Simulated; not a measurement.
# Si: single points about a listed cell

Aim: see how energy, forces, stress and gap of Si answer to random distortions, further strains and shifts, swapped elements, other functionals. Nothing is relaxed unless a step says so.

Program: an electronic-structure code. Level of theory: DFT PBE, scalar-relativistic, plane waves, PAW. These are calculated values, not measurements.

## Step 1: Starting point

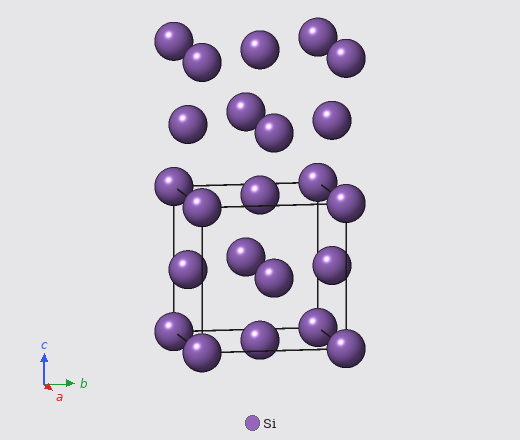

The starting structure, seen slightly off an axis (silicon purple). 1×1×2 cells are drawn. Atoms on the faces are drawn again on the opposite ones. The cell drawn here is the conventional one.

Structure file:

```
CELL_PARAMETERS angstrom
0.00000 1.91083 1.91083
1.91083 0.00000 1.91083
1.91083 1.91083 0.00000
ATOMIC_POSITIONS crystal
Si 0.00000 0.00000 0.00000
```

The structure comes from the Materials Project (structure only).

## Step 2: A change within a subgroup

The change: strain xx, yy, zz, yz, xz, xy = -2.8, -2.8, -2.8, +4.0, -4.0, -4.0 %.

File input.yaml:

```yaml
crystal:
  lattice:
    - [-0.1528664433, 1.9344484064, 1.9344484064]
    - [1.7815819631, 0.0, 1.7815819631]
    - [1.7815819631, 1.7815819631, 0.0]
  atoms:
    - { symbol: Si, position: [0.0, 0.0, 0.0] }
basis:
  ecutwfc: 420
kpoints:
  mp_grid: { grid: [18, 18, 18] }
hamiltonian:
  xc: pbe
scf:
  occupations: { method: gaussian, width: 0.1 }
output:
  forces: true
  stress: true
  eigenvalues: true
```

Started as:

```console
$ dft run input.yaml --threads 1 --pin off --max-ram 1331MiB --backend cpu --events-out ev --progress --plain --runs-dir out
```

Standard output, shortened:

```text
Warning: RAYON_NUM_THREADS=1 ignored (pool sized by the plan → 1); use --threads N
[...]
Pseudopotentials: kind: paw
Pseudopotential: Si, paw, valence charge 4, recommended cutoff 420 eV (normal), Si.paw
Functional definition: PBE
[...]
Crystal: 1 atoms, lattice volume = 12.765 Å³
Basis set: ecut = 420 eV, 265 PW (Γ), exchange–correlation on 40×36×36 points (8 copies of the dense FFT grid, shifted against one another)
Bands: 6, of which v1, the nominal top of the filled ones, is band 2 counted from 1 (1 counted from 0)
Symmetry: 12 space group operations
Space group: R-3m (ITA 166), of the structure as read, at distance tolerance 2.3e-5 Å
k-points: 580 of 5832
[...]
SCF iter   1: F=—  HF=-635.184721 eV  |F-HF|=—  |Δ(HF+E_count)|=         —  Δρ=3.70e-3  dr2=1.23e-3  ethr=1.77e-3  ⟨swp⟩=4.9  Hψ=32525  notcnv=0
[...]
SCF iter   6: F=-635.184614 eV  HF=-635.184614 eV  |F-HF|=8.87e-12  |Δ(HF+E_count)|=  7.55e-10  Δρ=4.31e-7  dr2=2.14e-11  ethr=7.16e-11  ⟨swp⟩=2.1  Hψ=11138  notcnv=0
[...]
SCF converged after 6 iterations
Free energy (F): -635.184614 eV
[...]
E sigma→0 (E₀):  -635.183582 eV
Entropy (-TS):   -0.002064 eV (-2.064 meV/atom)
Fermi energy:    12.572057 eV
[...]
--- Forces (eV/Å), atoms counted from 1 ---
  atom   1  Si     0.00000000     0.00000000     0.00000000
[...]
--- Stress (GPa, compression-positive) ---
       15.150483       3.317422       3.317422
        3.317422      15.150483      -3.317422
        3.317422      -3.317422      15.150483
  P = ⅓ Tr σ = 15.1505 GPa (151.505 kbar)
--- Band table (eV; the first three rows and the last of 580) ---
  k-point 0: bands = ["-3.1531", "21.5967", "21.9936", "26.3063", "26.3063", "26.8909"]
[...]
```

Wall time 7 s (1 thread of an x86-64 CPU, shared host); peak memory 0.35 GiB.

## Step 3: A change within a subgroup

Against the listed cell: strain xx, yy, zz, yz, xz, xy = -0.2, -0.2, -0.2, +4.0, +4.0, +4.0 %.

File input.yaml:

```yaml
crystal:
  lattice:
    - [0.1528664433, 1.9838815925, 1.9838815925]
    - [1.9838815925, 0.1528664433, 1.9838815925]
    - [1.9838815925, 1.9838815925, 0.1528664433]
  atoms:
    - { symbol: Si, position: [0.0, 0.0, 0.0] }
basis:
  ecutwfc: 420
kpoints:
  mp_grid: { grid: [18, 18, 18] }
hamiltonian:
  xc: pbe
scf:
  occupations: { method: gaussian, width: 0.1 }
output:
  forces: true
  stress: true
  eigenvalues: true
  populations: true
```

Started as:

```console
$ dft run input.yaml --threads 1 --pin off --max-ram 1331MiB --backend cpu --events-out ev --progress --plain --runs-dir out
```

Standard output, shortened:

```text
Warning: RAYON_NUM_THREADS=1 ignored (pool sized by the plan → 1); use --threads N
[...]
[... 3 set-up lines as earlier in the session ...]
[...]
Crystal: 1 atoms, lattice volume = 13.815 Å³
Basis set: ecut = 420 eV, 283 PW (Γ), exchange–correlation on 40×40×40 points (8 copies of the dense FFT grid, shifted against one another)
Bands: 6, of which v1, the nominal top of the filled ones, is band 2 counted from 1 (1 counted from 0)
[... 1 set-up line as earlier in the session ...]
Space group: R-3m (ITA 166), of the structure as read, at distance tolerance 2.4e-5 Å
k-points: 580 of 5832
[...]
SCF iter   1: F=—  HF=-635.251236 eV  |F-HF|=—  |Δ(HF+E_count)|=         —  Δρ=2.48e-3  dr2=5.84e-4  ethr=1.77e-3  ⟨swp⟩=4.9  Hψ=32498  notcnv=0
[...]
SCF iter   6: F=-635.251277 eV  HF=-635.251277 eV  |F-HF|=3.87e-12  |Δ(HF+E_count)|=  2.65e-10  Δρ=3.73e-7  dr2=1.60e-11  ethr=1.01e-11  ⟨swp⟩=1.7  Hψ=10470  notcnv=0
[...]
SCF converged after 6 iterations
Free energy (F): -635.251277 eV
[...]
E sigma→0 (E₀):  -635.250234 eV
Entropy (-TS):   -0.002088 eV (-2.088 meV/atom)
Fermi energy:    11.384658 eV
[...]
--- Forces (eV/Å), atoms counted from 1 ---
  atom   1  Si     0.00000000     0.00000000     0.00000000
[...]
--- Stress (GPa, compression-positive) ---
        5.425675      -1.747699      -1.747699
       -1.747699       5.425675      -1.747699
       -1.747699      -1.747699       5.425675
  P = ⅓ Tr σ = 5.4257 GPa (54.257 kbar)
--- Band table (eV; the first three rows and the last of 580) ---
  k-point 0: bands = ["-3.5422", "19.8377", "20.7306", "24.5108", "24.5108", "24.7151"]
[...]
--- Löwdin populations: 1 site ---
  site symbol       q [e]
     0     Si      3.8873
  spilling = 0.028179 (of n_electrons = 4.000000)
```

It took 11 s on 1 thread of an x86-64 CPU, shared host; peak memory 0.35 GiB.

Site by site:

```tsv
atom	Löwdin electrons
Si1	3.89
```

## Step 4: Another functional, on a distorted cell: LDA

The change: strain xx, yy, zz, yz, xz, xy = -3.6, -3.6, -3.6, +0.0, +0.0, +0.0 %.

File input.yaml:

```yaml
crystal:
  lattice:
    - [0.0, 1.8413336341, 1.8413336341]
    - [1.8413336341, 0.0, 1.8413336341]
    - [1.8413336341, 1.8413336341, 0.0]
  atoms:
    - { symbol: Si, position: [0.0, 0.0, 0.0] }
basis:
  ecutwfc: 420
kpoints:
  mp_grid: { grid: [18, 18, 18] }
hamiltonian:
  xc: lda
scf:
  occupations: { method: gaussian, width: 0.1 }
output:
  forces: true
  stress: true
  eigenvalues: true
```

Started as:

```console
$ dft run input.yaml --threads 1 --pin off --max-ram 1331MiB --backend cpu --events-out ev --progress --plain --runs-dir out
```

Standard output, shortened:

```text
Warning: RAYON_NUM_THREADS=1 ignored (pool sized by the plan → 1); use --threads N
[...]
[... 2 set-up lines as earlier in the session ...]
Functional definition: SPW92
[...]
Crystal: 1 atoms, lattice volume = 12.486 Å³
Basis set: ecut = 420 eV, 259 PW (Γ)
Bands: 6, of which v1, the nominal top of the filled ones, is band 2 counted from 1 (1 counted from 0)
Symmetry: 48 space group operations
Space group: Fm-3m (ITA 225), of the structure as read, at distance tolerance 2.3e-5 Å
k-points: 195 of 5832
[...]
SCF iter   1: F=—  HF=-608.148175 eV  |F-HF|=—  |Δ(HF+E_count)|=         —  Δρ=3.56e-3  dr2=9.62e-4  ethr=1.77e-3  ⟨swp⟩=5.0  Hψ=10987  notcnv=0
[...]
SCF iter   6: F=-608.148007 eV  HF=-608.148007 eV  |F-HF|=0.00e0  |Δ(HF+E_count)|=  4.33e-11  Δρ=9.90e-9  dr2=3.84e-15  ethr=2.47e-12  ⟨swp⟩=1.6  Hψ=3831  notcnv=0
[...]
SCF converged after 6 iterations
Free energy (F): -608.148007 eV
[...]
E sigma→0 (E₀):  -608.146849 eV
Entropy (-TS):   -0.002316 eV (-2.316 meV/atom)
Fermi energy:    12.743051 eV
[...]
--- Forces (eV/Å), atoms counted from 1 ---
  atom   1  Si     0.00000000    -0.00000000    -0.00000000
[...]
--- Stress (GPa, compression-positive) ---
       12.544804      -0.000000       0.000000
        0.000000      12.544804       0.000000
       -0.000000       0.000000      12.544804
  P = ⅓ Tr σ = 12.5448 GPa (125.448 kbar)
--- Band table (eV; the first three rows and the last of 195) ---
  k-point 0: bands = ["-3.1705", "25.1229", "25.1229", "25.1229", "25.5029", "25.5029"]
[...]
```

Run time: 2.6 s. Hardware: 1 thread of an x86-64 CPU, shared host; peak memory 0.29 GiB.

## Step 5: A change within a subgroup

The change: strain xx, yy, zz, yz, xz, xy = -0.1, -0.1, -0.1, +4.0, +4.0, +4.0 %.

File input.yaml:

```yaml
crystal:
  lattice:
    - [0.1528664433, 1.9846459247, 1.9846459247]
    - [1.9846459247, 0.1528664433, 1.9846459247]
    - [1.9846459247, 1.9846459247, 0.1528664433]
  atoms:
    - { symbol: Si, position: [0.0, 0.0, 0.0] }
basis:
  ecutwfc: 420
kpoints:
  mp_grid: { grid: [18, 18, 18] }
hamiltonian:
  xc: pbe
scf:
  occupations: { method: gaussian, width: 0.1 }
output:
  forces: true
  stress: true
  eigenvalues: true
  populations: true
```

Started as:

```console
$ dft run input.yaml --threads 1 --pin off --max-ram 1331MiB --backend cpu --events-out ev --progress --plain --runs-dir out
```

Standard output, shortened:

```text
Warning: RAYON_NUM_THREADS=1 ignored (pool sized by the plan → 1); use --threads N
[...]
[... 3 set-up lines as earlier in the session ...]
[...]
Crystal: 1 atoms, lattice volume = 13.832 Å³
Basis set: ecut = 420 eV, 283 PW (Γ), exchange–correlation on 40×40×40 points (8 copies of the dense FFT grid, shifted against one another)
Bands: 6, of which v1, the nominal top of the filled ones, is band 2 counted from 1 (1 counted from 0)
[... 2 set-up lines as earlier in the session ...]
k-points: 580 of 5832
[...]
SCF iter   1: F=—  HF=-635.251804 eV  |F-HF|=—  |Δ(HF+E_count)|=         —  Δρ=2.46e-3  dr2=5.76e-4  ethr=1.77e-3  ⟨swp⟩=4.9  Hψ=32493  notcnv=0
[...]
SCF iter   6: F=-635.251848 eV  HF=-635.251848 eV  |F-HF|=5.12e-12  |Δ(HF+E_count)|=  2.72e-10  Δρ=3.91e-7  dr2=1.78e-11  ethr=1.09e-11  ⟨swp⟩=1.8  Hψ=10489  notcnv=0
[...]
SCF converged after 6 iterations
Free energy (F): -635.251848 eV
[...]
E sigma→0 (E₀):  -635.250805 eV
Entropy (-TS):   -0.002087 eV (-2.087 meV/atom)
Fermi energy:    11.366836 eV
[...]
--- Forces (eV/Å), atoms counted from 1 ---
  atom   1  Si     0.00000000    -0.00000000    -0.00000000
[...]
--- Stress (GPa, compression-positive) ---
        5.299665      -1.726776      -1.726776
       -1.726776       5.299665      -1.726776
       -1.726776      -1.726776       5.299665
  P = ⅓ Tr σ = 5.2997 GPa (52.997 kbar)
--- Band table (eV; the first three rows and the last of 580) ---
  k-point 0: bands = ["-3.5479", "19.8116", "20.7119", "24.4757", "24.4757", "24.6916"]
[...]
--- Löwdin populations: 1 site ---
  site symbol       q [e]
     0     Si      3.8875
  spilling = 0.028127 (of n_electrons = 4.000000)
```

It took 11 s on 1 thread of an x86-64 CPU, shared host; peak memory 0.35 GiB.

Site by site:

```tsv
atom	Löwdin electrons
Si1	3.89
```

## Step 6: One element swapped, cell strained: Si → Pb, first probe

Against the listed cell: Pb takes all sites of Si, and lengths are scaled by 1.189 as a first guess of the size; strain xx, yy, zz, yz, xz, xy = -1.5, -1.5, -1.5, +0.0, +0.0, +0.0 %.

File input.yaml:

```yaml
crystal:
  lattice:
    - [0.0, 2.2383448298, 2.2383448298]
    - [2.2383448298, 0.0, 2.2383448298]
    - [2.2383448298, 2.2383448298, 0.0]
  atoms:
    - { symbol: Pb, position: [0.0, 0.0, 0.0] }
basis:
  ecutwfc: 420
kpoints:
  mp_grid: { grid: [8, 8, 8] }
hamiltonian:
  xc: pbe
scf:
  occupations: { method: gaussian, width: 0.1 }
output:
  forces: true
  stress: true
  eigenvalues: true
```

Started as:

```console
$ dft run input.yaml --threads 1 --pin off --max-ram 1331MiB --backend cpu --events-out ev --progress --plain --runs-dir out
```

Standard output, shortened:

```text
Warning: RAYON_NUM_THREADS=1 ignored (pool sized by the plan → 1); use --threads N
[...]
[... 1 set-up line as earlier in the session ...]
Pseudopotential: Pb, paw, valence charge 14, recommended cutoff 420 eV (normal), Pb.paw
[... 1 set-up line as earlier in the session ...]
[...]
Crystal: 1 atoms, lattice volume = 22.429 Å³
Basis set: ecut = 420 eV, 411 PW (Γ), exchange–correlation on 48×48×48 points (8 copies of the dense FFT grid, shifted against one another)
Bands: 11, of which v1, the nominal top of the filled ones, is band 7 counted from 1 (6 counted from 0)
[... 1 set-up line as earlier in the session ...]
Space group: Fm-3m (ITA 225), of the structure as read, at distance tolerance 2.8e-5 Å
k-points: 29 of 512
[...]
SCF iter   1: F=—  HF=-11905.717061 eV  |F-HF|=—  |Δ(HF+E_count)|=         —  Δρ=1.18e-3  dr2=1.35e-4  ethr=1.77e-3  ⟨swp⟩=5.8  Hψ=2192  notcnv=0
[...]
SCF iter   6: F=-11905.716698 eV  HF=-11905.716698 eV  |F-HF|=3.84e-10  |Δ(HF+E_count)|=  4.37e-10  Δρ=1.25e-6  dr2=3.49e-10  ethr=2.20e-11  ⟨swp⟩=3.9  Hψ=1545  notcnv=0
[...]
SCF converged after 6 iterations
Free energy (F): -11905.716698 eV
[...]
E sigma→0 (E₀):  -11905.715477 eV
Entropy (-TS):   -0.002442 eV (-2.442 meV/atom)
Fermi energy:    16.450374 eV
[...]
--- Forces (eV/Å), atoms counted from 1 ---
  atom   1  Pb    -0.00000000    -0.00000000    -0.00000000
[...]
--- Stress (GPa, compression-positive) ---
       33.487393       0.000000       0.000000
        0.000000      33.487393       0.000000
        0.000000      -0.000000      33.487393
  P = ⅓ Tr σ = 33.4874 GPa (334.874 kbar)
--- Band table (eV; the first three rows and the last of 29) ---
  k-point 0: bands = ["-1.3297", "-1.3297", "-1.3297", "-0.9903", "-0.9903", "1.9594", "25.8856", "26.0890", "26.0890", "26.0890", "31.2353"]
[...]
```

Wall time 1.5 s (1 thread of an x86-64 CPU, shared host); peak memory 0.29 GiB.

[end of part 1 of 2]
